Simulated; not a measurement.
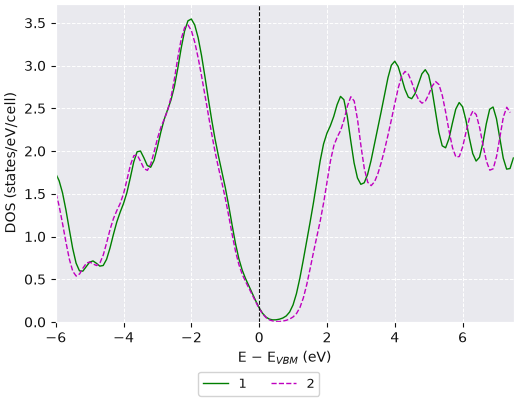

Total densities of states of wurtzite GaAs, space group P6_3mc (No. 186), 4 atoms in the cell (a = 3.994 Å, c = 6.586 Å (hexagonal axes)), by two methods on the same cell. The DOS curves are built from the levels of the k mesh with Gaussians 0.55 eV wide, which also blur the band edges; ripples of that width can come from the mesh. Each is counted from its own valence-band top.

Which curve is which? The methods: revPBE, r2SCAN (LAPW).

1 is revPBE; 2 is r2SCAN (LAPW). revPBE gives a gap of 0.56 eV and r2SCAN (LAPW) gives a gap of 0.97 eV.

Settings. revPBE: built-in PAW, no spin polarisation, no spin-orbit coupling, 8×8×4 k mesh, 420 eV cutoff, Fermi-Dirac smearing of 0.05 eV. r2SCAN (LAPW): all-electron LAPW, no spin polarisation, no spin-orbit coupling, 8×8×4 k mesh, Fermi-Dirac smearing of 0.05 eV.

Gaps are the smallest over all k points computed. The two runs differ in basis as well. The cell is at 4 GPa in revPBE and 0 GPa in r2SCAN (LAPW). Spin-orbit coupling is left out, which matters for As. LDA, GGA and most meta-GGA functionals understate gaps. The usual form of GaAs is zincblende. revPBE: the PAW data sets were made with another functional.

Wall time of the runs with 4 atoms in the input: revPBE band structure, 43 s; r2SCAN band structure, 87 s. They ran on 2 threads of Intel Xeon at 2.5 GHz (Skylake/Cascade Lake). The times give a sense of scale, and aren't a controlled comparison. The hosts were shared, so the times are rough. The program was a development build.
